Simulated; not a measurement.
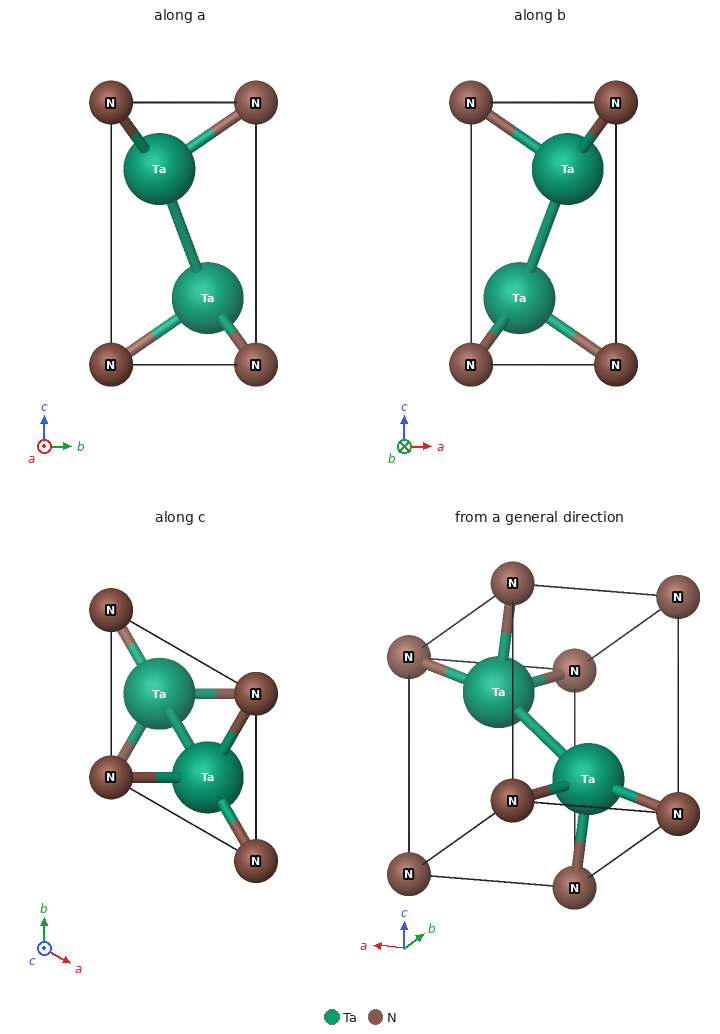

Structure drawing (ball-and-stick), viewed along the a axis, along the b axis, along the c axis and from a general direction. Lines trace the edges of the conventional unit cell.

Sticks mark N–Ta up to 2.72 Å, Ta–Ta up to 3.13 Å (cut-off distances).

> What is the formula unit?

Ta2N. The cell holds 2 Ta, 1 N, counting shared atoms by their share.

> What kind of lattice is this?

Primitive hexagonal lattice; the crystal system is trigonal.

> Determine the space group.

P-3m1 (No. 164), with Ta on 2d and N on 1a.

Starting structure: a structure listed in the Materials Project. Earlier steps of the study may have refined or changed the cell and positions. It went into a calculation with the program.
